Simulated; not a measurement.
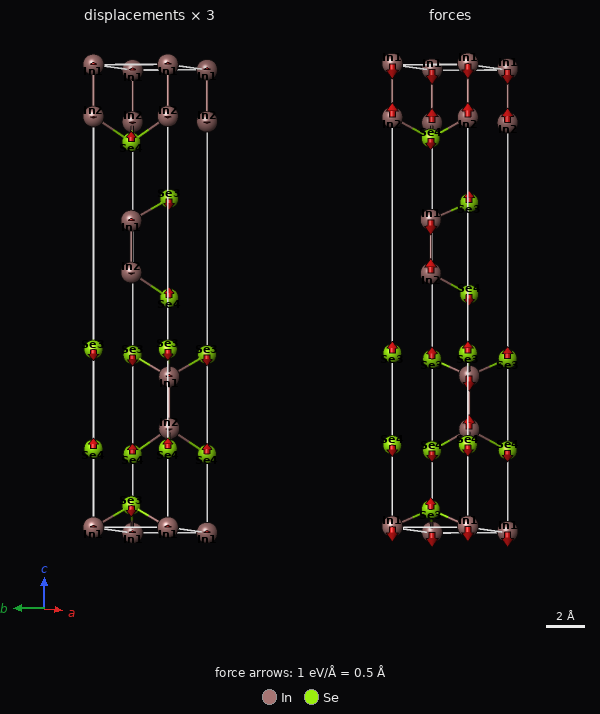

Left: a symmetric starting cell of InSe, with red arrows for the displacements applied to it (without the part that the change of the cell carries along). Right: the displaced structure with the computed forces. Besides, the cell is strained by 0.0 % along c and +1.5 % across it (volume +3.0 %). Style: ball-and-stick. Shown: the conventional cell (3 times the calculation's cell), from a free direction. Lengths and directions refer to the drawn axes.

Method: DFT PBEsol, scalar-relativistic, plane waves, PAW. Settings: plane-wave cutoff 420 eV; k-point mesh 12 × 12 × 12; occupations gaussian; smearing width 0.05 eV; no spin polarisation.

How do the forces relate to the distortion?

Answer. Atoms are displaced by up to 0.21 Å (root mean square over those that move 0.15 Å) relative to the cell: In1 0.05 Å along +c, Se3 0.21 Å along −c. No relaxation follows. The starting cell wasn't computed here and needn't be at equilibrium, so the pressure needn't be due to the change alone. Some distances before and after: In–In 2.799 → 2.890 Å, In–Se 2.639 → 2.554 to 2.561 Å. The space group stays R3m (No. 160). The pressure is 3.5 GPa (not all of it need come from the change, since the unchanged cell can be under pressure at this level too). The principal stresses (compression positive) are 1.8 GPa along c and 4.4 GPa across it. The largest force is 1.7 eV/Å, on In1, along −c. The forces mostly point back along the displacements (cosine −0.77).

Time and hardware: the PBEsol single point behind this (4 atoms in its input) took 97 s of wall time on one thread (processor not recorded). The program was a development build.
